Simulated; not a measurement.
NaGa8Sb8 (cell with a defect)

```yaml
crystal:
  lattice:
    - [-4.32052, -7.48336, 0.00000]
    - [6.48078, -3.74168, 0.00000]
    - [0.00000, 0.00000, 7.13297]
  atoms:
    - { symbol: Ga, position: [0.50846, 0.66959, 0.50243] }
    - { symbol: Ga, position: [0.49682, 0.33676, 0.99737] }
    - { symbol: Sb, position: [0.50875, 0.67383, 0.87561] }
    - { symbol: Sb, position: [0.49858, 0.33415, 0.37876] }
    - { symbol: Ga, position: [0.25832, 0.15386, 0.50385] }
    - { symbol: Ga, position: [0.25765, 0.83124, 0.00458] }
    - { symbol: Sb, position: [0.25835, 0.15957, 0.87394] }
    - { symbol: Sb, position: [0.25662, 0.82744, 0.37547] }
    - { symbol: Ga, position: [0.00454, 0.66964, 0.50227] }
    - { symbol: Ga, position: [0.01978, 0.33668, 0.99707] }
    - { symbol: Sb, position: [0.00666, 0.67383, 0.87547] }
    - { symbol: Sb, position: [0.01810, 0.33414, 0.37876] }
    - { symbol: Ga, position: [0.75834, 0.18354, 0.50125] }
    - { symbol: Ga, position: [0.75767, 0.85642, 0.99922] }
    - { symbol: Sb, position: [0.75820, 0.18320, 0.87380] }
    - { symbol: Sb, position: [0.75648, 0.85089, 0.38217] }
    - { symbol: Na, position: [0.75853, 0.50813, 0.17138] }
```

Computed without spin polarisation.

Theory: DFT PBEsol, scalar-relativistic, plane waves, PAW.

In a PAW calculation such maps are meaningful between the atoms, not at the nuclei.

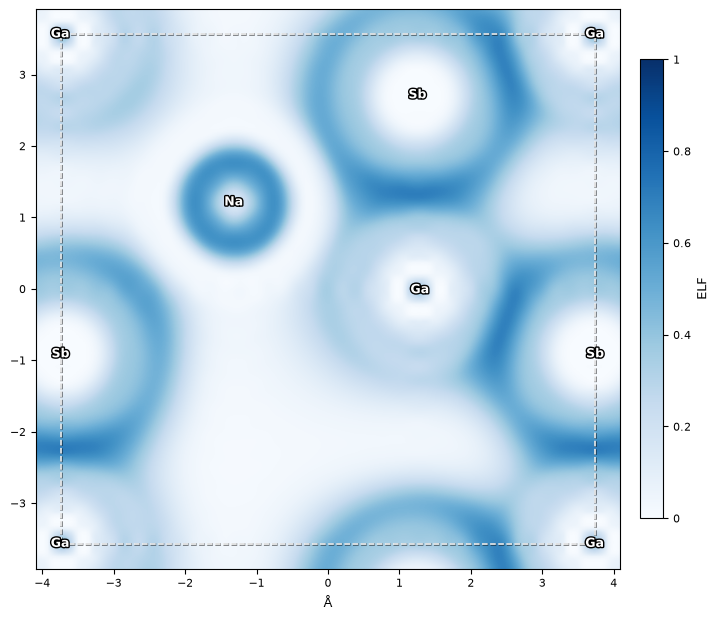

Figure 1. ELF on the (100) plane of the calculation cell.

> Read the bonding off the picture.

- Atoms in the plane: Ga, Sb and Na.
- Ga–Sb (2.63 Å): the ELF peaks at about 0.70 between the atoms.
- Na–Ga (2.88 Å): the ELF is about 0.25 at the midpoint; no localised pair shows between them.
- Na–Sb (2.97 Å): the ELF peaks at about 0.50 in the valence shell of Sb, 1.3 Å from its nucleus, and is about 0.45 at the midpoint.
- Ga–Sb (2.66 Å): the ELF peaks at about 0.70 between the atoms.
- Na–Sb (3.23 Å): the ELF peaks at about 0.55 in the valence shell of Sb, 1.4 Å from its nucleus, and is about 0.45 at the midpoint.
- The features right at Na lie inside the PAW spheres, where the map follows smoothed inner orbitals and isn't to be read closely.

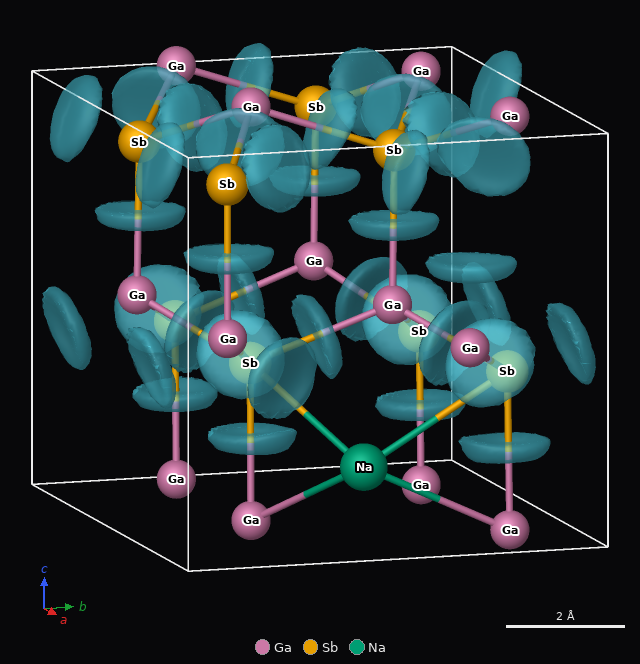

Figure 2. Isosurface of the ELF at 0.6 (cyan), seen slightly off an axis. Core shells and regions of very low density are left out. Sticks mark near contacts.

> Describe the localisation domains.

The ELF exceeds this value in 32 regions between bonded Ga–Sb atoms, counted in one cell of 17 atoms. Regions shared between cells count once. Profiles from the grid: Ga–Sb (2.60 Å): the ELF peaks at about 0.70 between the atoms.

> Does the calculation make it a metal, or give it a gap?

It has no gap at the Fermi level in this calculation.

Time and hardware: the PBEsol relaxation behind this (17 atoms in its input) took 61 s of wall time on 4 threads of Intel Xeon Platinum 8488C (Sapphire Rapids), with a peak memory of 1.9 GiB. Command: `dft run input.yaml --threads 4 --pin off --max-ram 10240MiB --backend cpu --events-out ev --progress --plain --runs-dir out`. The host was shared, and the program was a development build.
